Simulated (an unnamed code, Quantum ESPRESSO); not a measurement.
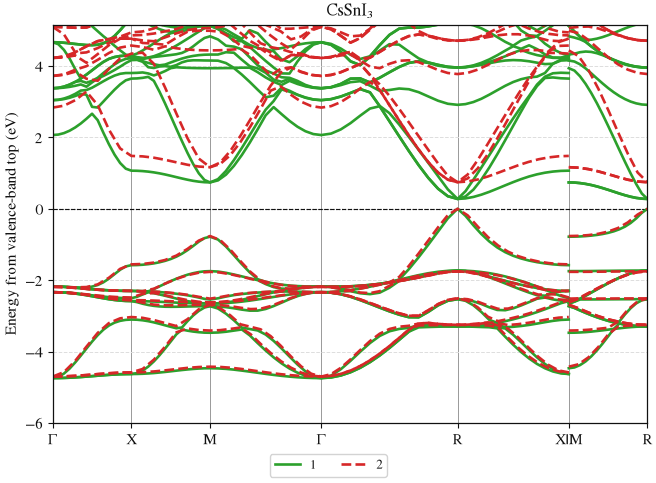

Band structures of cubic perovskite-type CsSnI₃, space group Pm-3m (No. 221), 5 atoms in the cell (cubic a = 6.206 Å), by two methods on the same cell. Each is counted from its own valence-band top.

**Which curve is which? The methods: r2SCAN (Quantum ESPRESSO), PBEsol (unnamed code).**

1 is PBEsol (unnamed code); 2 is r2SCAN (Quantum ESPRESSO). PBEsol (unnamed code) gives a gap of 0.28 eV along the path and r2SCAN (Quantum ESPRESSO) gives a gap of 0.74 eV along the path.

Settings. PBEsol (unnamed code): PseudoDojo standard (PBEsol files), no spin polarisation, no spin-orbit coupling, 5×5×5 k mesh, 980 eV cutoff, Fermi-Dirac smearing of 0.05 eV (unnamed code). r2SCAN (Quantum ESPRESSO): SG15 PBE 1.2, no spin polarisation, no spin-orbit coupling, 3×3×3 k mesh, 1020 eV cutoff, Fermi-Dirac smearing of 0.05 eV (Quantum ESPRESSO 7.5).

Bands are joined in order of energy. The two runs differ in program as well. The cell was measured hot, at 500 K. Spin-orbit coupling is left out, which matters for I and Sn. LDA, GGA and most meta-GGA functionals understate gaps. CsSnI3 is cubic only at high temperature; at room temperature it is distorted. r2SCAN (Quantum ESPRESSO): the potentials were made for another functional.

Wall time with 5 atoms in the input: PBEsol band structure in the unnamed code, 37 s on 2 threads of Arm Neoverse V2. The hosts were shared, and the unnamed code was a development build.
